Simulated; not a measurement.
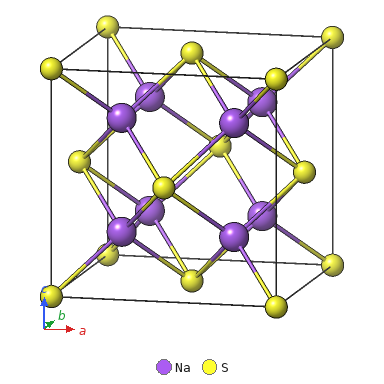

System: Na₂S, space group Fm-3m (No. 225). The picture shows the conventional cell.

Structure:
```cif
data_structure
_symmetry_space_group_name_H-M 'P 1'
_symmetry_Int_Tables_number 1
_cell_length_a 4.6437
_cell_length_b 4.6437
_cell_length_c 4.6437
_cell_angle_alpha 60.000
_cell_angle_beta 60.000
_cell_angle_gamma 60.000
_cell_volume 70.81
loop_
_atom_site_label
_atom_site_type_symbol
_atom_site_fract_x
_atom_site_fract_y
_atom_site_fract_z
_atom_site_occupancy
Na1 Na 0.25000 0.25000 0.25000 1
Na2 Na 0.75000 0.75000 0.75000 1
S1 S 0.00000 0.00000 0.00000 1
```

Calculation: elements put in turn on all sites of one element of the given relaxed cell, each crystal relaxed again keeping its symmetry; energy over elements is per atom, over the elements' standard states; plane waves with PAW datasets, Γ-centred k mesh; energies extrapolated to zero smearing. Level: PBE, no spin polarisation.

wave cutoff 420 eV.

Predict the formation energies of the crystals made by putting other elements on the sites of Na. The cases: Li; Rb; K.

The lowest is Li, at −1.3580 eV/atom; the next, K, is 0.2807 eV/atom higher.

| element in place of Na | formation energy (eV/atom) | volume per atom (Å³) |
| --- | --- | --- |
| Li | −1.3580 | 15.47 |
| Rb | −1.0168 | 39.91 |
| K | −1.0773 | 34.56 |

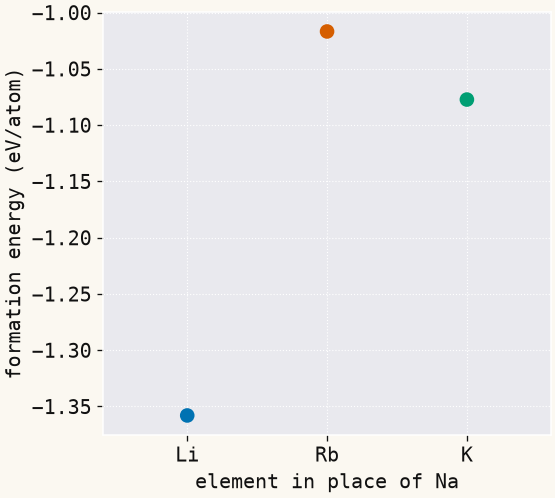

Timing: 4 timed runs behind this (PBE cell relaxation; inputs of 3 atoms) took 7.8 to 15 s of wall time each, on one thread of Arm Neoverse N1. Launch command: `dft run input.yaml --threads 1 --pin off --max-ram 1331MiB --backend cpu --events-out ev --progress --plain --runs-dir out`. The hosts were shared, and the program was a development build.
